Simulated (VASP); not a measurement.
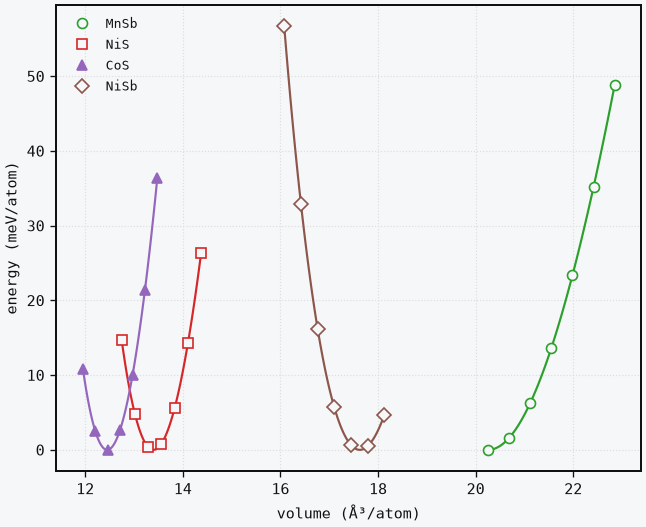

**Figure.** Energy against volume, with one curve for each compound, for CoS, MnSb, NiS and NiSb (all in space group P6_3/mmc (No. 194)).

Settings that differ: MnSb: k mesh 7×7×5; NiS: k mesh 9×9×5; CoS: k mesh 9×9×5; NiSb: k mesh 8×8×5.

The fitted equilibrium volumes, smallest first, are CoS 12.451, NiS 13.398, NiSb 17.626, MnSb 20.264 Å³/atom. The fitted bulk moduli, smallest first, are MnSb 60.5, NiSb 110.5, NiS 135.4, CoS 160.9 GPa.

Method: plane-wave DFT, collinear spins; energies at scaled volumes of the given cell, shape and fractions fixed, counted from the fit's minimum, third-order Birch-Murnaghan fit (VASP 6.6.1). Level: PBE, collinear spin.

- occupations: Fermi–Dirac
- smearing width: 0.05 eV
- potentials: VASP PAW PBE potentials, recommended
- wave cutoff: 520 eV

Limits of the calculation: the fit and the printed pressures may not fully agree, or the minimum may lie near the end of the range (MnSb); the atomic fractions, and in a volume scan the shape, are frozen while scaling, which makes layered, chain and framework solids too stiff.

Wall times with 4 atoms in the input: PBE single point (4 runs), 1.8 to 3.6 min each; PBE equation of state (28 runs), 96 s to 22 min each. They ran on one MPI rank of Intel Xeon Platinum 8375C (Ice Lake) or Intel Xeon Platinum 8488C (Sapphire Rapids). The times give a sense of scale, and aren't a controlled comparison. The hosts were shared with other jobs.
